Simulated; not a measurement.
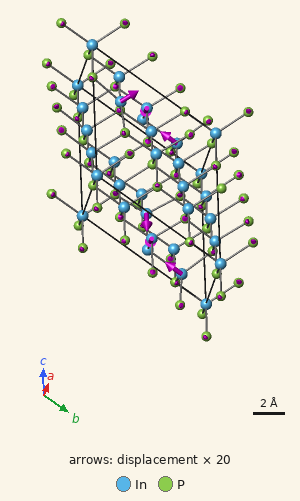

This is a relaxation of a defect cell of composition In17P15 (cell charge −2) (coarse preliminary run). The starting structure is drawn; purple arrows show the displacements, magnified 20 times.

A ball-and-stick model of the cell of the calculation, seen from a free direction.

Case: In on a P site (d), charge -2, atoms relaxed at the host's cell.

Computed with DFT PBE, scalar-relativistic, plane waves, PAW. Settings: plane-wave cutoff 420 eV; k-point mesh 1 × 1 × 1; occupations gaussian; smearing width 0.02 eV; no spin polarisation; atoms relaxed in a fixed cell; force threshold 0.025 eV/Å; at most 45 steps.

**Which element moves most?**

Indium: up to 0.071 Å, against 0.014 Å for phosphorus.

**Describe the change and its energy.**

The largest moves, 0.071 Å, are those of In atoms. Largest moves by element: In 0.071 Å, P 0.014 Å. The cell stays as it was. Among the contacts that change: In–In 2.841 → 2.770 Å, In–P 2.552 → 2.571 Å, In–P 2.570 → 2.561 Å. The energy falls by 89.3 meV per cell of the calculation in 2 accepted moves (3 points after the start). Largest force component: 0.29 eV/Å at the start, 0.018 eV/Å at the end. 1 step only repeated the SCF at the same geometry.

Limits of the set-up: the k-point mesh may be coarse for a cell with partly filled bands; the cell is charged, on a uniform background, and energies carry no finite-size correction.

Run time: the PBE relaxation behind this (32 atoms in its input) took 45 s (wall time) on 4 threads of Arm Neoverse N1, with a peak memory of 0.9 GiB. Launch command: `dft run input.yaml --threads 4 --pin off --max-ram 8192MiB --backend cpu --events-out ev --progress --plain --runs-dir out`. The machine was shared, and the program was a development build.
